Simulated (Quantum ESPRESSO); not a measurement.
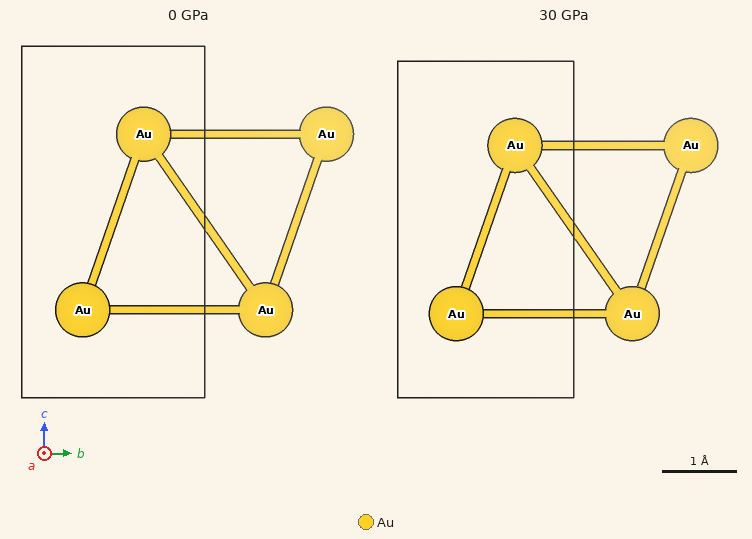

Solid Au (set up in P6_3/mmc), relaxed (cell and atoms) at several target pressures. The picture shows the first and the last member. The picture is a ball-and-stick view of the cell of the calculation, repeated 1 × 2 × 1 with one cell outlined, seen along the a axis.

Computed with Quantum ESPRESSO 7.5: PBEsol, GBRV 1.5 PBEsol. Set-up: plane-wave cutoff 707.5 eV; k-point mesh 11 × 11 × 6; occupations fermi-dirac; smearing width 0.05 eV; no spin polarisation.

```json
{"pressure (GPa)": "0", "volume (Å³/atom)": "16.984", "a (Å)": "2.867", "c (Å)": "4.772"}
{"pressure (GPa)": "2", "volume (Å³/atom)": "?", "a (Å)": "?", "c (Å)": "?"}
{"pressure (GPa)": "5", "volume (Å³/atom)": "16.535", "a (Å)": "2.843", "c (Å)": "4.723"}
{"pressure (GPa)": "10", "volume (Å³/atom)": "16.155", "a (Å)": "2.822", "c (Å)": "4.684"}
{"pressure (GPa)": "20", "volume (Å³/atom)": "15.537", "a (Å)": "2.787", "c (Å)": "4.620"}
{"pressure (GPa)": "30", "volume (Å³/atom)": "15.042", "a (Å)": "2.758", "c (Å)": "4.568"}
```

**One row is withheld. What does the calculation give there?**

Murnaghan's form V = V₀(1 + B′P/B₀)^(−1/B′), with V₀ = 16.984 Å³ from the row at zero pressure, fits the other rows with B₀ = 174 GPa and B′ = 5.51 (largest miss 0.003 Å³). At 2 GPa it gives 16.984 × (1 + 5.51 × 2/174)^(−1/5.51) = 16.796 Å³ per atom. The calculation gives 16.794 Å³/atom (a = 2.857 Å, c = 4.751 Å). The estimate is 0.002 Å³/atom too high. From the first member to the last: Au–Au 2.904 → 2.784 Å, Au–Au 2.867 → 2.758 Å.

The whole series:

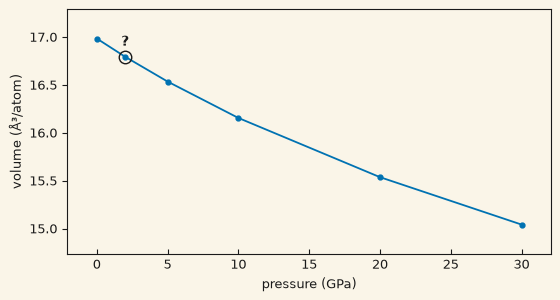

Whether another phase lies lower wasn't checked.

Timing: 6 timed runs behind this (PBEsol cell relaxation; inputs of 2 atoms) needed 1.7 to 2 min of wall time each (median 1.9 min), on 2 MPI ranks of Arm Neoverse V1. Launch command: `OMP_NUM_THREADS=1 mpirun -n 2 pw.x -nk 2 -in pw.in > pw.out`. The hosts were shared, so the times are rough.
